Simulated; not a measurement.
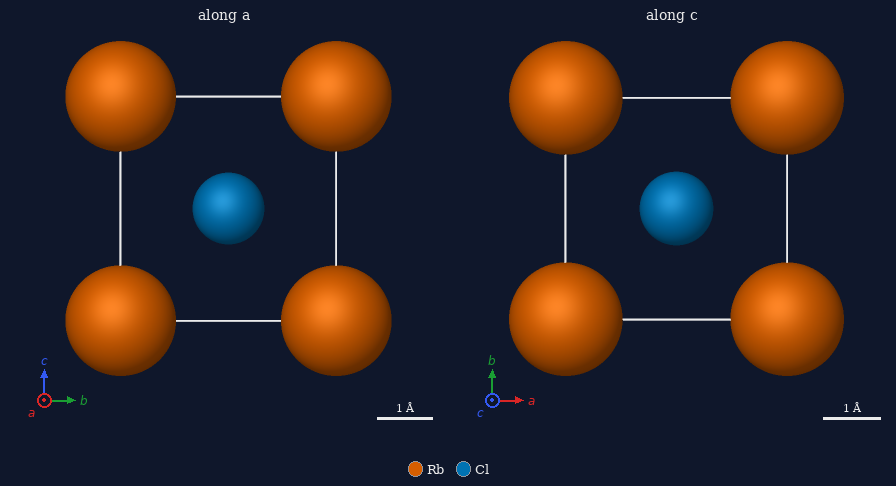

An orthographic spheres-only view of the structure, along the a axis and along the c axis. Thin lines show the conventional unit cell, with boundary atoms drawn in all their periodic places.

RbCl, space group P4/mmm (No. 123), a = 3.94 Å, b = 3.94 Å, c = 4.09 Å, α = 90.00°, β = 90.00°, γ = 90.00°.

Method used: DFT PBEsol, scalar-relativistic, plane waves, PAW. It ran with 420 eV cutoff, Brillouin-zone sampling on a 6×6×6 mesh, Gaussian smearing of 0.05 eV, no spin polarisation.

### What is the band gap, if any?

An insulator at this level, with a gap of 4.54 eV on the k-mesh (the true edges may lie between mesh points, so the gap can be somewhat smaller).

### Which way would the volume go on relaxing?

The computed pressure is -1.3 GPa (stretched: it would shrink). The stress isn't hydrostatic: its largest component is 2.2 GPa in size.

Its origin is a structure listed in the Materials Project. The cell was then strained or its atoms displaced on purpose. The program was used for an electronic-structure calculation on it.

Run time: the PBEsol single point behind this (2 atoms in its input) took 1.8 s of wall time on one thread (processor not recorded). The program was a development build.
